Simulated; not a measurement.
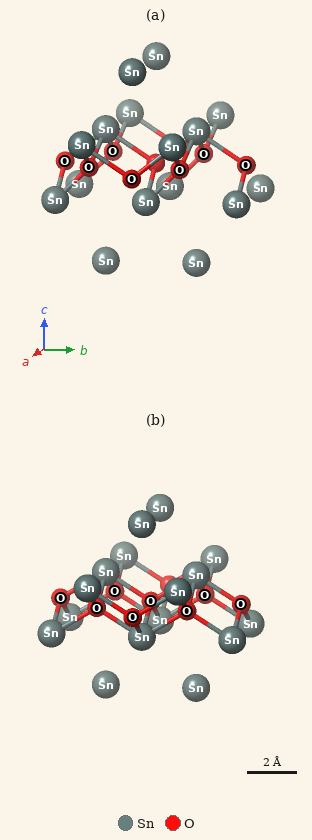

The structure of solid SnO (built on the measured structure type) before (top) and after (bottom) a relaxation, at one scale.

A ball-and-stick model of the atoms within 5.0 Å of the atom that moves most (axes of the cell of the calculation), seen slightly off an axis.

Theory: DFT, PBE-D3(BJ), plane waves, PAW. Set-up: plane-wave cutoff 420 eV; k-point mesh 6 × 6 × 2; occupations fermi dirac; smearing width 0.02 eV; no spin polarisation; cell and atoms relaxed; force threshold 0.005 eV/Å.

What changed between the two?

Answer. After 7 accepted moves (9 points after the start) the energy has fallen by 969 meV per atom. The largest force component goes from 8.8 to 0.003 eV/Å. The pressure goes from 8.48 to 0.00 GPa. The SCF was repeated twice at an unchanged geometry on a basis and grid sized afresh for the cell, which shifted the energy by 0.8 meV per atom at most. The largest moves relative to the cell, 0.38 Å, are those of O atoms. Largest moves by element: O 0.38 Å, Sn 0.32 Å. The volume changes by −12.1 %, with a = b 3.799 → 3.832 Å (+0.9 %), c 11.120 → 9.515 Å (−14.4 %), γ 97.7° → 90.0°. Among the contacts that change: O–O 1.800 → 2.709 Å, O–Sn 2.765 → 2.241 Å, O–Sn 2.527 → 2.241 Å, O–Sn 1.992 → 2.241 Å. New bonds form: O–Sn (2.77 → 2.24 Å). Bond angles that change, for instance: Sn–O–Sn 127.7° → 105.6°, O–Sn–O 108.3° → 117.5°, Sn–O–Sn 108.3° → 117.5°. The space group (tolerance 0.01 Å) goes from Cmc2_1 (No. 36) to P4/nmm (No. 129). The run took 48 s on 2 threads of AMD EPYC 7R13 Processor (Zen 3), on a shared host, peak memory 0.5 GiB.
